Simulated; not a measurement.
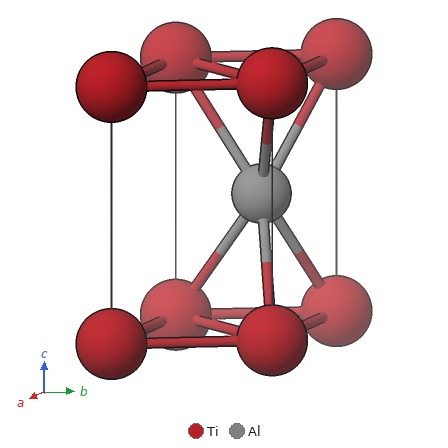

System: TiAl, space group P-6m2 (No. 187). The picture shows the cell.

Starting cell:
```xyz
2
Lattice="2.8478 0.0000 0.0000 -1.4239 2.4663 0.0000 0.0000 0.0000 4.6199" Properties=species:S:1:pos:R:3 pbc="T T T"
Ti    0.0000    0.0000    0.0000
Al    0.0000    1.6442    2.3100
```

Displacement pattern for amplitude 1 (x, y, z for each atom, in the order of the cell):
| atom | x | y | z |
| --- | --- | --- | --- |
| Ti1 | 0.00 | −0.56 | 0.00 |
| Al2 | 0.00 | 1.00 | 0.00 |

Method: a normal mode of the cell frozen into a crystal at growing amplitude, by plane-wave density functional theory with PAW datasets, free energies less that of the undisturbed cell; scalar-relativistic. Level: PBEsol, no spin polarisation.

wave cutoff 420 eV; k mesh 24×24×14; occupations Gaussian; smearing width 0.15 eV; k shift (0, 0, 0) (mesh steps); start relaxed.

What does the calculation give for the energy change against mode amplitude? The mode amplitude takes the values −0.200, −0.150, −0.100, −0.050, 0.000, 0.050, 0.100, 0.150, 0.175, 0.200 Å.

The energy rises on both sides of the starting structure, which is therefore the lowest of these points. The energy change is 126.3 meV/cell at mode amplitude −0.200 Å and 74.6 meV/cell at 0.200 Å; the lowest computed point is at mode amplitude 0.000 Å (0.0 meV/cell), in a single well. The harmonic force constant k (E = k x²/2 near the start) is 5.17 eV/Å². The phonon wavenumber is 182 cm⁻¹.

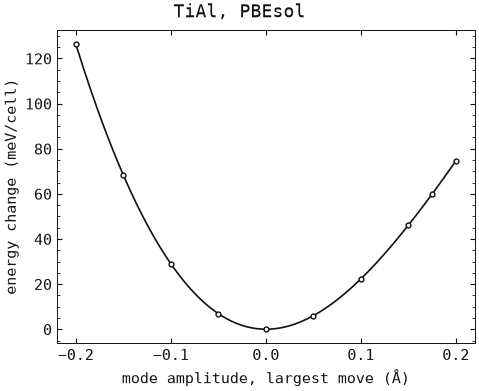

Time and hardware: 10 of the runs behind this (PBEsol single point; inputs of 2 atoms) needed 9.5 to 13 s of wall time each (median 9.7 s), on 1 to 2 threads of Arm Neoverse V2 or Intel Xeon 6975P-C (Granite Rapids). Launch command of the longest: `dft run input.yaml --threads 1 --pin off --max-ram 2560MiB --backend cpu --events-out ev --progress --plain --runs-dir out`. The hosts were shared, and the program was a development build.
